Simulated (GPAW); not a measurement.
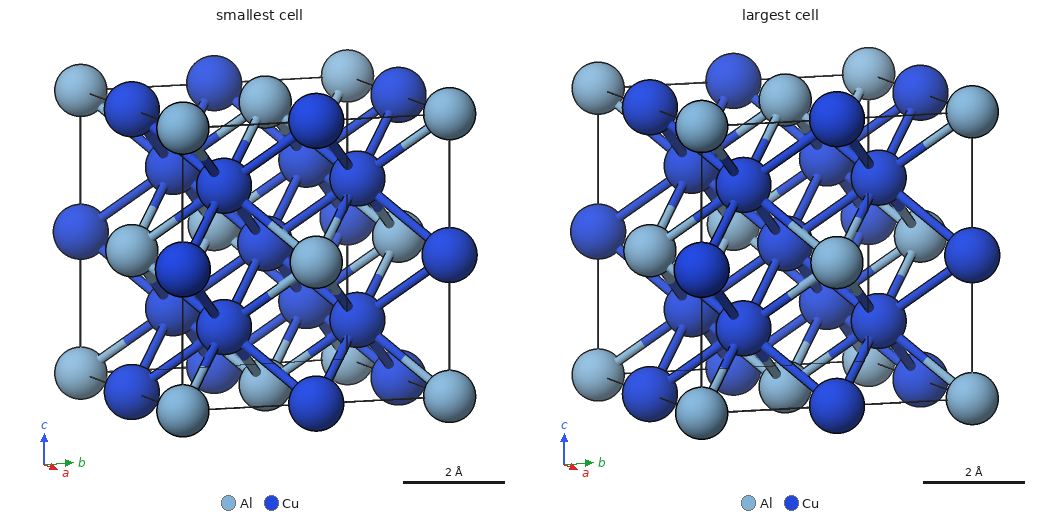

AlCu₃, D0₃ (BiF₃ or Fe₃Al type), space group Fm-3m (No. 225), relaxed (cell and atoms, zero pressure) with four choices of dispersion term on top of PBEsol; the smallest and the largest of the relaxed conventional cells are drawn to one scale (sticks follow a distance rule). The start was a structure listed in the Materials Project. It needn't be the stable form of this composition.

Alike in all runs: GPAW 26.7.0; functional PBEsol; potentials PAW data sets generated in the run's folder for this functional; cutoff 600 eV; k mesh 8 × 8 × 8 on the run's cell of 4 atoms; occupations fermi-dirac, width 0.05 eV; no spin polarisation; no spin-orbit coupling. All runs are metallic.

| level | volume (Å³/atom) | a (Å) |
| --- | --- | --- |
| D4 | 11.81 | 5.738 |
| D3(BJ) | 11.59 | 5.703 |
| none | 12.10 | 5.785 |
| D3(BJ)-ATM | ? | ? |

**Fill in the row of D3(BJ)-ATM.**

Volume 11.71 Å³/atom; a 5.722 Å. That is between D3(BJ) and D4 in volume.

**Order the levels by the relaxed volume, smallest first.**

D3(BJ) (11.59 Å³/atom), D3(BJ)-ATM (11.71 Å³/atom), D4 (11.81 Å³/atom), none (12.10 Å³/atom). Rows within a few tenths of a per cent can't be told apart.

Caveat: the grids may change between steps; pairwise dispersion terms can overbind metals strongly.

Cost: 4 timed runs behind this (inputs of 4 atoms) took 3 to 6.3 min of wall time each, on one thread of Arm Neoverse N1. Among them: PBEsol cell relaxation, 3 min; PBEsol+D3(BJ) cell relaxation, 4.1 min; PBEsol+D4 cell relaxation, 6.3 min. This isn't a like-for-like benchmark. The hosts were shared with other jobs.
